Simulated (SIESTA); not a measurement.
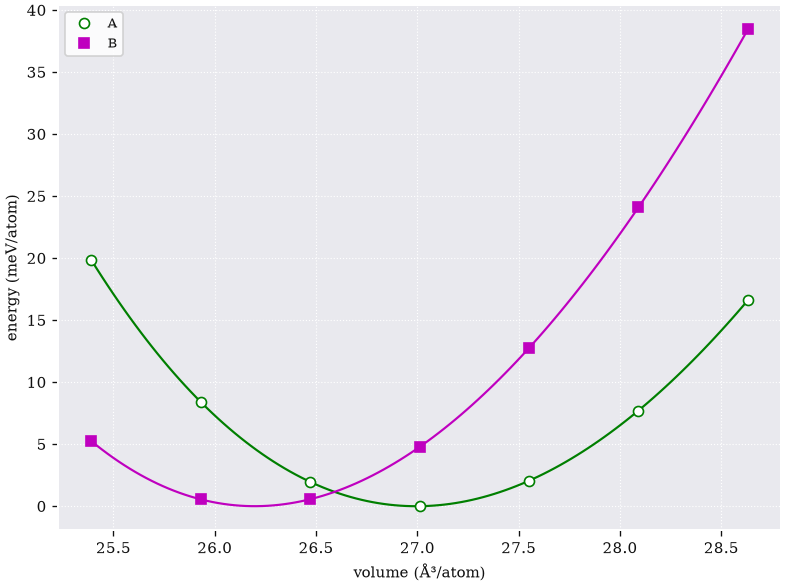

The figure compares two calculations of the energy against volume, each curve from its own zero. The first is for In₂Se₃, space group P-1 (No. 2).

The cell holds 5 atoms.

Computed with SIESTA 5.4.2: DFT in numerical atomic orbitals with pseudopotentials, no spin polarisation; energies at scaled volumes of the given cell, shape and fractions fixed, counted from the fit's minimum, third-order Birch-Murnaghan fit. Level: LDA.

```json
{"setting": "k mesh", "value": "6×6×2"}
{"setting": "occupations", "value": "Fermi–Dirac"}
{"setting": "smearing width", "value": "0.05 eV"}
{"setting": "potentials", "value": "PseudoDojo 0.4 standard, converted to PSML, two zetas on semicore shells"}
{"setting": "program settings", "value": "basis DZP, mesh cutoff 500 Ry"}
```

In the second, the level changes from LDA to PBEsol.

Which of A and B is the second calculation, and what did the change do?

A. The equilibrium volume rises from 26.20 to 27.00 Å³/atom (+3.1 %) and the bulk modulus falls from 64.0 to 59.7 GPa (−6.7 %).

For both, limits of the calculation: mulliken charges of long orbitals; the atomic fractions, and in a volume scan the shape, are frozen while scaling, which makes layered, chain and framework solids too stiff.

V0 and the bulk modulus come from third-order Birch–Murnaghan fits.

Wall time of the runs with 5 atoms in the input: LDA single point (7 runs), 60 to 70 s each; PBEsol single point (7 runs), 76 to 90 s each; LDA equation of state, 7.5 min; PBEsol equation of state, 9.7 min. They ran on one thread of Arm Neoverse V1 or Arm Neoverse V2. Each time covers all that its run computed. The hosts were shared, so the times are rough.
